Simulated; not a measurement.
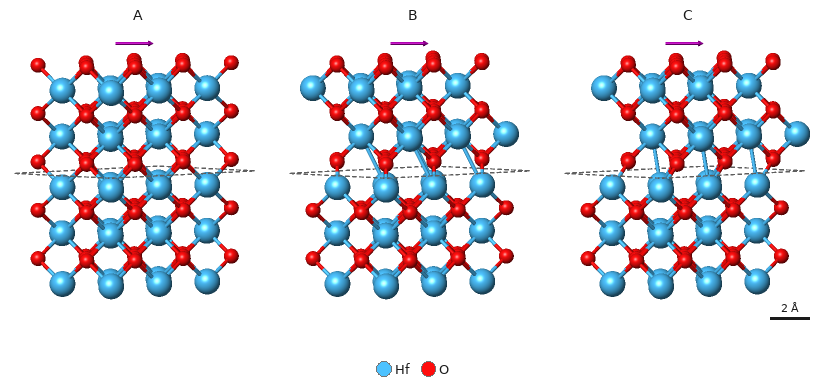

Energy scan for solid HfO2 (Fm-3m), in which the crystal above a cut along the (0 0 1) plane of the conventional cell (between a plane of Hf below and one of O above, 1.26 Å apart) is slid rigidly by fractions of an in-plane lattice vector 5.06 Å long (a generalised stacking fault). One cut stands in each cell, which starts 10.1 Å high; nothing is relaxed, and the dashed outline marks the cut, the arrow on top the direction of slip. Style: ball-and-stick. Shown: the layers on both sides of the cut, from the side, nearly along the cut plane.

Method: DFT r2SCAN, scalar-relativistic, plane waves, PAW. Settings: plane-wave cutoff 500 eV; k-point mesh 6 × 6 × 3; occupations gaussian; smearing width 0.05 eV; no spin polarisation. Energies (free energies at the smearing named) are counted from the relaxed crystal.

### Rank the frames from lowest to highest energy.

Lowest first: A (the slip 0.00, 0 mJ/m²), B (the slip 0.25, 3483 mJ/m²), C (the slip 0.417, 3751 mJ/m²). Over the whole scan: the curve starts and ends at zero, since a full lattice vector restores the crystal. Its highest computed point is 3863 mJ/m² at slip 0.50, which the unstable stacking-fault energy of this rigid path equals or slightly exceeds. A local minimum shows at slip 0.417, which may mark a metastable fault. The path is symmetric about half-way. Relaxation across the fault would lower the values.

Cost: 7 of the runs behind this (r2SCAN single point; inputs of 12 atoms) took 15 to 85 s of wall time each (median 54 s), on 2 threads of Intel Xeon at 2.7 GHz. Launch command: `dft run input.yaml --threads 2 --pin off --max-ram 5120MiB --backend cpu --events-out ev --progress --plain --runs-dir out`. The hosts were shared, and the program was a development build.
